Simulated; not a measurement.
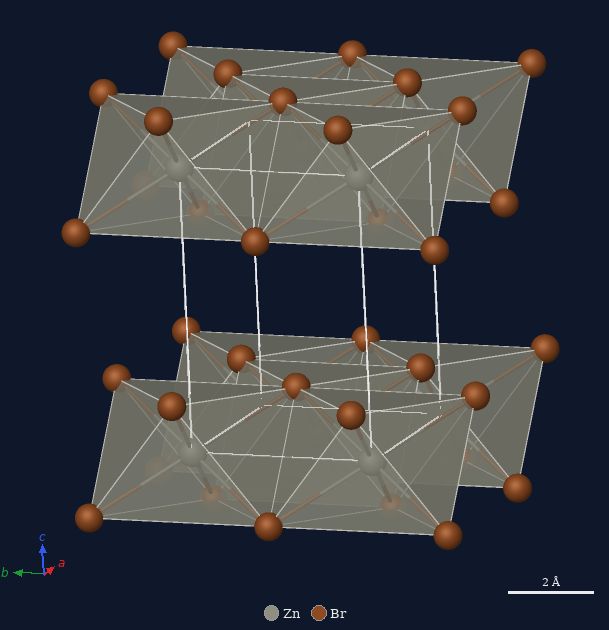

Polyhedral representation of a periodic structure, projected from a general direction. Thin lines show the conventional unit cell, with boundary atoms drawn in all their periodic places. Some atoms of the next cells are drawn as well. Cell: a = 6.391 Å, b = 4.411 Å, c = 7.212 Å, α = 90.00°, β = 99.75°, γ = 90.00°.

Characterise what is shown.

- The structure is one of ZnBr$_{2}$.
- It belongs to space group C2/m (No. 12) and has a base-centred monoclinic lattice.
- Cell content 2 Zn, 4 Br; Z = 2.
- The polyhedra are ZnBr6 octahedra; they share edges.
- Zn bonds to six Br in a distorted octahedral arrangement at about 2.4 to 2.9 Å. Each Br has three Zn in a trigonal pyramidal arrangement at about 2.4 to 2.9 Å.
- The contacts within bonding distance build ZnBr2 layers parallel to (001).

Its origin is a structure listed in the Materials Project. The cell was then strained or its atoms displaced on purpose. A calculation with the program used it as input.

Time and hardware: the PBEsol single point behind this (3 atoms in its input) needed 5.5 s of wall time on one thread (processor not recorded). The program was a development build.
